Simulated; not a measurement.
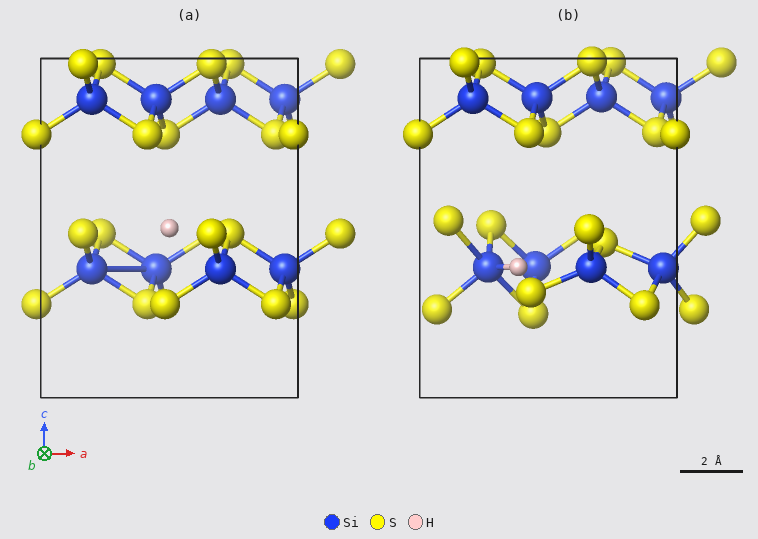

The structure of a defect cell of composition Si$_{8}$HS$_{16}$ (cell charge −1) before (left) and after (right) a relaxation, at one scale.

Style: ball-and-stick. Shown: the cell of the calculation (origin shifted), along the b axis.

Case: H interstitial, charge -1, atoms relaxed.

Computed with DFT PBE, scalar-relativistic, plane waves, PAW. (plane-wave cutoff 420 eV; k-point mesh 2 × 2 × 2; occupations gaussian; smearing width 0.02 eV; mesh shifted by (0.5, 0.5, 0.5); no spin polarisation; atoms relaxed in a fixed cell; force threshold 0.02 eV/Å; at most 60 steps)

Summarise the run.

Answer. Over 32 accepted moves (34 points after the start) the energy falls by 2.310 eV per cell of the calculation. Largest force component: 0.61 eV/Å at the start, 0.01 eV/Å at the end. The line search rejected the trial steps at points 7, 25 of the run, counted from 0. The H atom moves most: 1.76 Å along [−1 −1 −1]. By element the largest moves are H 1.76 Å, S 0.81 Å, Si 0.78 Å. The cell doesn't change. Some distances before and after: H–Si 3.008 → 1.483 Å, S–Si 2.149 → 2.395 Å, Si–Si 2.796 → 2.944 Å, S–Si 2.149 → 2.076 Å. New near contacts form: H–Si (3.01 → 1.48 Å). Bond angles that change, for instance: S–Si–S 114.9° → 174.0°, S–Si–S 115.1° → 92.6°, S–Si–S 115.1° → 105.0°. Cost: 4 min on 4 threads of Intel(R) Xeon(R) Platinum 8488C (Sapphire Rapids), with other jobs on the host, peak memory 1.7 GiB.

Limits of the set-up: the periodic images lie only 8.5 Å apart, so the values are limited by the cell's size; the cell is charged, on a uniform background, and energies carry no finite-size correction.
